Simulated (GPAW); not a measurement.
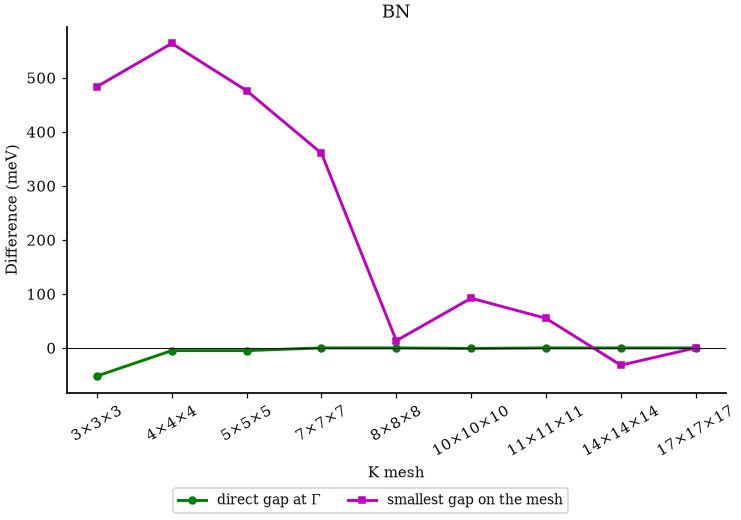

Gaps of BN, space group Fmm2, 2 atoms in the primitive cell (a = 4.11 Å, b = 2.50 Å, c = 3.71 Å, α = 80.29°, β = 36.85°, γ = 62.86°) as the k mesh is raised, all else fixed. The plot shows differences from the last run. Method: PBE, JTH PAW 2.0, PBE, no spin polarisation, no spin-orbit coupling, 800 eV cutoff, Fermi-Dirac smearing of 0.05 eV (GPAW 26.7.0).

Which k mesh is enough for 10 meV?

The direct gap at Γ starts −52 meV from the last run and stays within 10 meV of it from 4×4×4 on. The smallest gap on the mesh also hangs on how near the points fall to the band edges: over the last three meshes it lies between 3.773 and 3.859 eV, so it isn't settled to 10 meV.

| k mesh | direct gap at Γ (eV) | smallest gap on the mesh (eV) |
| --- | --- | --- |
| 3×3×3 | 6.233 | 4.288 |
| 4×4×4 | 6.280 | 4.368 |
| 5×5×5 | 6.280 | 4.281 |
| 7×7×7 | 6.285 | 4.165 |
| 8×8×8 | 6.285 | 3.818 |
| 10×10×10 | 6.284 | 3.897 |
| 11×11×11 | 6.285 | 3.859 |
| 14×14×14 | 6.285 | 3.773 |
| 17×17×17 | 6.285 | 3.805 |

The program warned that so skewed a cell can give wrong results. LDA, GGA and most meta-GGA functionals understate gaps. The usual form of BN is layered hexagonal.

Run times: 9 timed runs behind this needed 4.9 s to 4.1 min of wall time each (median 33 s), on one thread of Arm Neoverse V2. The hosts were shared with other jobs.
